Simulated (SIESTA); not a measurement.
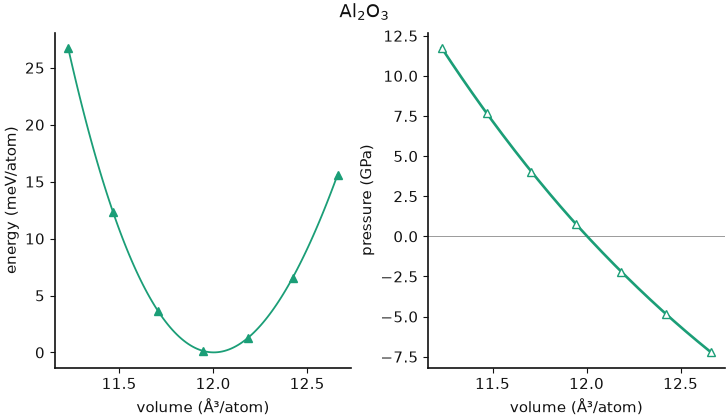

**Figure.** Energy and pressure against volume for Al₂O₃, space group P-3m1 (No. 164).

A third-order Birch–Murnaghan fit gives V0 = 12.00 Å³/atom, B0 = 152 GPa and B′ = 4.4. The energy is 26.75 meV/atom at volume 11.23 Å³/atom and 15.62 meV/atom at 12.66 Å³/atom; the lowest computed point is at volume 11.95 Å³/atom (0.14 meV/atom), in a single well. The pressure falls from 11.75 GPa at volume 11.23 Å³/atom to −7.23 GPa at 12.66 Å³/atom, and changes sign near 12.01 Å³/atom.

Calculation (SIESTA 5.4.2): DFT in numerical atomic orbitals with pseudopotentials, no spin polarisation; energies at scaled volumes of the given cell, shape and fractions fixed, counted from the fit's minimum, third-order Birch-Murnaghan fit. Level: PBE.

k mesh 10×10×4; occupations Fermi–Dirac; smearing width 0.05 eV; potentials PseudoDojo 0.4 standard, converted to PSML, two zetas on semicore shells; program settings basis DZP, mesh cutoff 800 Ry.

Cell as given: a = 3.017 Å, b = 3.017 Å, c = 7.575 Å, α = 90.00°, β = 90.00°, γ = 120.00°; 5 atoms.

Caveats: mulliken charges mean little with such far-reaching orbitals; the atomic fractions, and in a volume scan the shape, are frozen while scaling, which makes layered, chain and framework solids too stiff.

Timing: the PBE equation of state behind this (5 atoms in its input) needed 19 min of wall time on one thread of Arm Neoverse V2. The host was shared with other jobs, which can slow a run.
